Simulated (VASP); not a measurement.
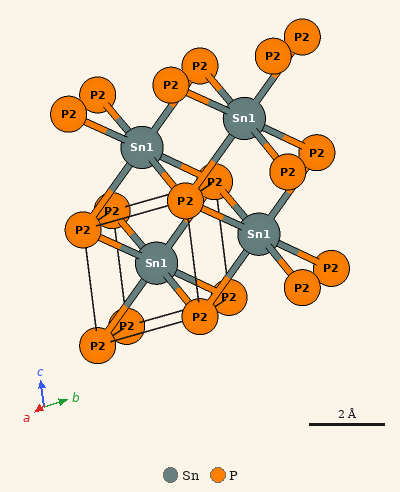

Figure 1. The starting structure (ball-and-stick view of the cell of the calculation, repeated 1 × 2 × 2, seen slightly off an axis; atoms are numbered from 1 in the order of the input).

**Geometry relaxation, with input and output: SnP (part 1 of 2)**

- system: SnP (2 atoms in the cell)
- method: Kohn-Sham DFT of a periodic cell, AM05, VASP PAW PBE potentials, minimal, no spin polarisation (VASP 6.6.1)

The structure derives from a Materials Project entry. Some settings of this run were made unusual or wrong on purpose.

### OSZICAR
```
N       E                     dE             d eps       ncg     rms          rms(c)
DAV:   1     0.167038543841E+02    0.16704E+02   -0.33914E+03  4160   0.808E+02
DAV:   2    -0.921946655565E+01   -0.25923E+02   -0.25120E+02  6552   0.994E+01
DAV:   3    -0.974610083193E+01   -0.52663E+00   -0.52343E+00  5120   0.167E+01
DAV:   4    -0.974888480782E+01   -0.27840E-02   -0.27806E-02  6704   0.121E+00
DAV:   5    -0.974888835641E+01   -0.35486E-05   -0.35488E-05  5104   0.352E-02    0.396E+00
DAV:   6    -0.959653463992E+01    0.15235E+00   -0.44798E-01  4952   0.305E+00    0.234E+00
DAV:   7    -0.957719662578E+01    0.19338E-01   -0.83056E-02  6456   0.157E+00    0.950E-01
DAV:   8    -0.957451241487E+01    0.26842E-02   -0.57796E-03  5448   0.544E-01    0.733E-02
DAV:   9    -0.957457292185E+01   -0.60507E-04   -0.13680E-04  6200   0.900E-02    0.417E-02
DAV:  10    -0.957462192317E+01   -0.49001E-04   -0.65619E-05  4976   0.718E-02    0.111E-02
DAV:  11    -0.957462239740E+01   -0.47423E-06   -0.55109E-06  6760   0.119E-02    0.233E-03
DAV:  12    -0.957462266947E+01   -0.27207E-06   -0.69991E-07  4568   0.729E-03    0.983E-04
DAV:  13    -0.957462272238E+01   -0.52908E-07   -0.75424E-08  3120   0.161E-03
   1 F= -.95746227E+01 E0= -.95734136E+01  d E =-.957462E+01
       N       E                     dE             d eps       ncg     rms          rms(c)
DAV:   1    -0.957464878233E+01   -0.26113E-04   -0.58055E-02  4192   0.148E+00    0.568E-02
DAV:   2    -0.957481542762E+01   -0.16665E-03   -0.17992E-03  6104   0.377E-01    0.173E-02
DAV:   3    -0.957480744372E+01    0.79839E-05   -0.20267E-05  5176   0.315E-02    0.936E-03
DAV:   4    -0.957480622692E+01    0.12168E-05   -0.12735E-05  5728   0.229E-02    0.320E-03
DAV:   5    -0.957480620211E+01    0.24812E-07   -0.35455E-06  5304   0.129E-02    0.273E-03
DAV:   6    -0.957480610096E+01    0.10115E-06   -0.47384E-07  4528   0.498E-03    0.101E-03
DAV:   7    -0.957480610472E+01   -0.37586E-08   -0.45851E-08  2184   0.177E-03
   2 F= -.95748061E+01 E0= -.95735982E+01  d E =-.183382E-03
       N       E                     dE             d eps       ncg     rms          rms(c)
DAV:   1    -0.957449365748E+01    0.31244E-03   -0.12035E-01  4184   0.214E+00    0.820E-02
DAV:   2    -0.957483985625E+01   -0.34620E-03   -0.37368E-03  6096   0.543E-01    0.249E-02
DAV:   3    -0.957482335029E+01    0.16506E-04   -0.42159E-05  5152   0.456E-02    0.135E-02
DAV:   4    -0.957482086562E+01    0.24847E-05   -0.26547E-05  5744   0.330E-02    0.460E-03
DAV:   5    -0.957482082879E+01    0.36830E-07   -0.74568E-06  5312   0.187E-02    0.396E-03
DAV:   6    -0.957482061291E+01    0.21588E-06   -0.10072E-06  5080   0.722E-03    0.148E-03
DAV:   7    -0.957482061851E+01   -0.55997E-08   -0.91276E-08  2208   0.252E-03
   3 F= -.95748206E+01 E0= -.95736128E+01  d E =-.145138E-04
       N       E                     dE             d eps       ncg     rms          rms(c)
DAV:   1    -0.957482979232E+01   -0.91794E-05   -0.18878E-03  4192   0.267E-01    0.101E-02
DAV:   2    -0.957483520365E+01   -0.54113E-05   -0.58384E-05  6072   0.679E-02    0.310E-03
DAV:   3    -0.957483494437E+01    0.25928E-06   -0.65607E-07  5200   0.569E-03    0.169E-03
DAV:   4    -0.957483490264E+01    0.41727E-07   -0.41608E-07  5152   0.414E-03
   4 F= -.95748349E+01 E0= -.95736271E+01  d E =-.142841E-04
       N       E                     dE             d eps       ncg     rms          rms(c)
DAV:   1    -0.957482017304E+01    0.14771E-04   -0.11152E-02  4184   0.650E-01    0.252E-02
DAV:   2    -0.957485218562E+01   -0.32013E-04   -0.34606E-04  6080   0.165E-01    0.760E-03
DAV:   3    -0.957485059963E+01    0.15860E-05   -0.40651E-06  5192   0.141E-02    0.408E-03
DAV:   4    -0.957485036769E+01    0.23194E-06   -0.24943E-06  5696   0.101E-02    0.140E-03
DAV:   5    -0.957485036395E+01    0.37404E-08   -0.70254E-07  4976   0.573E-03
   5 F= -.95748504E+01 E0= -.95736427E+01  d E =-.154613E-04
```

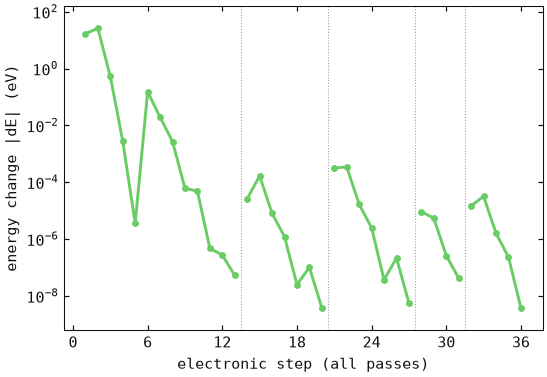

Figure 2. Convergence of the self-consistent field: energy change |dE| against the electronic step. Each stretch between dotted lines is the SCF of one geometry step of a relaxation. The 5 ionic steps take 4 to 13 electronic steps each. The density is held fixed in the first few steps, and dE rises again when its update begins.

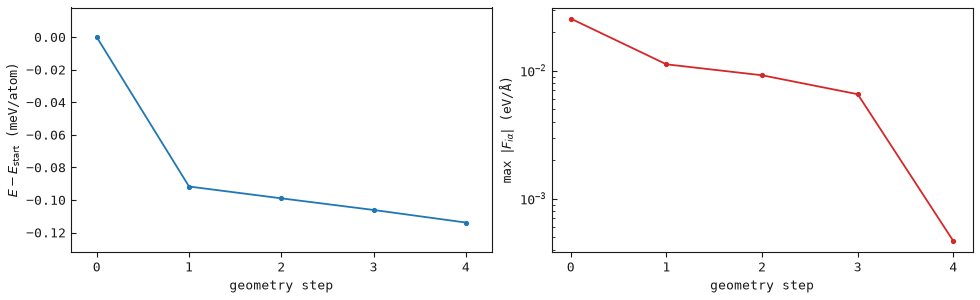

Figure 3. Progress of the relaxation, step by step (steps are counted from 0). The largest moves, 0.009 Å, are those of Sn1 and P2. Largest moves by element: Sn 0.009 Å, P 0.009 Å. The cell doesn't change. Among the contacts that change: Sn1–P2 2.797 → 2.779 Å. The space group (tolerance 0.01 Å) goes from I4mm (No. 107) to Fm-3m (No. 225). After 4 geometry steps the energy has fallen by 0.1 meV per atom. Largest force component: 0.025 eV/Å at the start, 0.00047 eV/Å at the end. (Atoms are counted from 1 in the order of the input.)

### Parts of OUTCAR
```
SYSTEM = SnP
   PREC = Accurate
   ENCUT = 500
   EDIFF = 1E-7
   ISMEAR = -1
   LREAL = .FALSE.
   LASPH = .TRUE.
   NELM = 95
   ISIF = 2
   GGA = AM
   IBRION = 3
   NSW = 30
   EDIFFG = -0.005
   POTIM = 2.0

 ion  position               nearest neighbor table
   1  0.500  0.500  0.501-   2 2.76   2 2.78   2 2.78   2 2.78   2 2.78   2 2.80
   2  0.003  0.996  0.999-   1 2.76   1 2.78   1 2.78   1 2.78   1 2.78   1 2.80

  LATTYP: Found a face centered cubic cell.
 ALAT       =     5.5586726946

  Lattice vectors:

 A1 = (   0.0000000000,   2.7793363473,   2.7793363473)
 A2 = (   2.7793363473,   0.0000000000,   2.7793363473)
 A3 = (   2.7793363473,   2.7793363473,   0.0000000000)

Analysis of symmetry for initial positions (statically):
=====================================================================
 Subroutine PRICEL returns:
 Original cell was already a primitive cell.

 Routine SETGRP: Setting up the symmetry group for a
 face centered cubic supercell.

 Subroutine GETGRP returns: Found  1 space group operations
 (whereof  1 operations were pure point group operations)
 out of a pool of 48 trial point group operations.

The static configuration has the point symmetry C_1 .

Analysis of symmetry for dynamics (positions and initial velocities):
=====================================================================
 Subroutine PRICEL returns:
 Original cell was already a primitive cell.

 Routine SETGRP: Setting up the symmetry group for a
 face centered cubic supercell.

 Subroutine GETGRP returns: Found  1 space group operations
 (whereof  1 operations were pure point group operations)
 out of a pool of 48 trial point group operations.

The dynamic configuration has the point symmetry C_1 .

Analysis of constrained symmetry for selective dynamics:
=====================================================================
 Subroutine PRICEL returns:
 Original cell was already a primitive cell.

 Routine SETGRP: Setting up the symmetry group for a
 face centered cubic supercell.

 Subroutine GETGRP returns: Found  1 space group operations
 (whereof  1 operations were pure point group operations)
 out of a pool of 48 trial point group operations.

The constrained configuration has the point symmetry C_1 .

 Subroutine INISYM returns: Found  1 space group operations
 (whereof  1 operations are pure point group operations),
 and found     1 'primitive' translations

----------------------------------------------------------------------------------------

                                     Primitive cell

  volume of cell :      42.9391

  direct lattice vectors                    reciprocal lattice vectors
     0.000000000  2.779336347  2.779336347    -0.179899061  0.179899061  0.179899061
     2.779336347  0.000000000  2.779336347     0.179899061 -0.179899061  0.179899061
     2.779336347  2.779336347  0.000000000     0.179899061  0.179899061 -0.179899061

  length of vectors
     3.930575157  3.930575157  3.930575157     0.311594314  0.311594314  0.311594314

  position of ions in fractional coordinates (direct lattice)
     0.499981000  0.499694000  0.501181000
     0.003176000  0.995950000  0.998585000

  ion indices of the primitive-cell ions
   primitive index   ion index
                 1           1
                 2           2

----------------------------------------------------------------------------------------

 KPOINTS: Automatic mesh

Automatic generation of k-mesh.
 Grid dimensions read from file:
 generate k-points for:    8    8    8

 Generating k-lattice:

  Cartesian coordinates                     Fractional coordinates (reciprocal lattice)
    -0.022487383  0.022487383  0.022487383     0.125000000  0.000000000  0.000000000
     0.022487383 -0.022487383  0.022487383     0.000000000  0.125000000  0.000000000
     0.022487383  0.022487383 -0.022487383     0.000000000  0.000000000  0.125000000

  Length of vectors
     0.038949289  0.038949289  0.038949289

  Shift w.r.t. Gamma in fractional coordinates (k-lattice)
     0.000000000  0.000000000  0.000000000

 Subroutine IBZKPT returns following result:
 ===========================================

 Found    260 irreducible k-points:

 Following reciprocal coordinates:
            Coordinates               Weight
  0.000000  0.000000  0.000000      1.000000
  0.125000  0.000000  0.000000      2.000000
  0.000000  0.125000  0.000000      2.000000
  0.000000  0.000000  0.125000      2.000000
  0.125000  0.125000  0.125000      2.000000
  0.250000  0.000000  0.000000      2.000000
  0.000000  0.250000  0.000000      2.000000
  0.000000  0.000000  0.250000      2.000000
  0.250000  0.250000  0.250000      2.000000
  0.375000  0.000000  0.000000      2.000000
  0.000000  0.375000  0.000000      2.000000
  0.000000  0.000000  0.375000      2.000000
  0.375000  0.375000  0.375000      2.000000
  0.500000  0.000000  0.000000      1.000000
  0.000000  0.500000  0.000000      1.000000
  0.000000  0.000000  0.500000      1.000000
  0.500000  0.500000  0.500000      1.000000
  0.125000  0.125000  0.000000      2.000000
  0.000000  0.125000  0.125000      2.000000
  0.125000  0.000000  0.125000      2.000000
  0.250000  0.125000  0.000000      2.000000
  0.000000  0.250000  0.125000      2.000000
  0.125000  0.000000  0.250000      2.000000
  0.125000  0.125000 -0.125000      2.000000
 [... further k-points ...]
   k-points           NKPTS =    260   k-points in BZ     NKDIM =    260   number of bands    NBANDS=      8
   number of dos      NEDOS =    301   number of ions     NIONS =      2
   total plane-waves  NPLWV =  27000
   dimension x,y,z NGX =    30 NGY =   30 NGZ =   30
   dimension x,y,z NGXF=    60 NGYF=   60 NGZF=   60
   ions per type =               1   1
   NGX,Y,Z   is equivalent  to a cutoff of  12.69, 12.69, 12.69 a.u.
   NGXF,Y,Z  is equivalent  to a cutoff of  25.38, 25.38, 25.38 a.u.
 SYSTEM =  SnP
   PREC   = accura    normal or accurate (medium, high low for compatibility)
   ISTART =      0    job   : 0-new  1-cont  2-samecut
   ICHARG =      2    charge: 1-file 2-atom 10-const
   ISPIN  =      1    spin polarized calculation?
   LNONCOLLINEAR =      F non collinear calculations
   LSORBIT =      F    spin-orbit coupling
   LASPH  =      T    aspherical Exc in radial PAW
   ENCUT  =  500.0 eV  36.75 Ry    6.06 a.u.   7.17  7.17  7.17*2*pi/ulx,y,z
   NELM   =     95;   NELMIN=  2; NELMDL= -5     # of ELM steps
   EDIFF  = 0.1E-06   stopping-criterion for ELM
   LREAL  =      F    real-space projection
   EDIFFG = -.5E-02   stopping-criterion for IOM
   NSW    =     30    number of steps for IOM
   IBRION =      3    ionic relax: 0-MD 1-quasi-New 2-CG
   NFREE  =      0    steps in history (QN), initial steepest desc. (CG)
   ISIF   =      2    stress and relaxation
   ISYM   =      2    0-nonsym 1-usesym 2-fastsym
   POTIM  = 2.0000    time-step for ionic-motion
   TEBEG  =    0.0;   TEEND  =   0.0 temperature during run
   PSTRESS=    0.0 pullay stress
   NELECT =       9.0000    total number of electrons
   NUPDOWN=      -1.0000    fix difference up-down
   EMIN   =  10.00;   EMAX   =-10.00  energy-range for DOS
   EFERMI =   0.00;   METHOD = LEGACY
   ISMEAR =    -1;   SIGMA  =   0.02  broadening in eV -4-tet -1-fermi 0-gaus
   EFERMI_NEDOS =   21; number of points for ismear=-14 and -15
   IALGO  =     38    algorithm
   IMIX   =      4    mixing-type and parameters
     AMIX     =   0.40;   BMIX     =  1.00
     AMIX_MAG =   1.60;   BMIX_MAG =  1.00
  volume/ion in A,a.u.               =      21.47       144.88
  Fermi-wavevector in a.u.,A,eV,Ry     =   0.972459  1.837681 12.866706  0.945676
  Thomas-Fermi vector in A             =   2.102759
   LORBIT       =      0    0 simple, 1 ext, 2 COOP (PROOUT), +10 PAW based schemes
   GGA     = AM    functional components
   LHFCALC =     F    Hartree Fock is set to
   AEXX    =    0.0000 exact exchange contribution
   IVDW    =     0    specifies the selected vdW correction
   LEPSILON=     F    determine dielectric tensor
   LRPA    =     F    only Hartree local field effects (RPA)
 non-spin polarized calculation
  energy-cutoff  :      500.00
  volume of cell :       42.94
 maximum number of plane-waves:      1106
 NGX is ok and might be reduce to    30
   NGX = 15   NGY = 15   NGZ = 15

--------------------------------------- Ionic step        1  -------------------------------------------

 number of electron       9.0000000 magnetization

 Free energy of the ion-electron system (eV)
  ---------------------------------------------------
  ext. energy  EPLUGINS =         0.00000000
  ---------------------------------------------------
  free energy    TOTEN  =        -9.57462272 eV

  energy without entropy =       -9.57220449  energy(sigma->0) =       -9.57341361

------------------------ aborting loop because EDIFF is reached ----------------------------------------

  FORCE on cell =-STRESS in cart. coord.  units (eV):
  Direction    XX          YY          ZZ          XY          YZ          ZX
  --------------------------------------------------------------------------------------
  -------------------------------------------------------------------------------------
  Total       -0.5821779     -0.5937536     -0.5937726     -0.0002652     -0.0000245      0.0002453
  in kB      -21.7226597    -22.1545815    -22.1552907     -0.0098946     -0.0009131      0.0091516
  external PRESSURE =     -22.0108440 kB  Pullay stress =       0.0000000 kB

 VOLUME and BASIS-vectors are now :
 -----------------------------------------------------------------------------
  energy-cutoff  :      500.00
  volume of cell :       42.94
      direct lattice vectors                 reciprocal lattice vectors
     0.000000000  2.779336347  2.779336347    -0.179899061  0.179899061  0.179899061
     2.779336347  0.000000000  2.779336347     0.179899061 -0.179899061  0.179899061
     2.779336347  2.779336347  0.000000000     0.179899061  0.179899061 -0.179899061

 POSITION                                       TOTAL-FORCE (eV/Angst)
```

Launch command: `mpirun -np 1 vasp_std > vasp.out`.
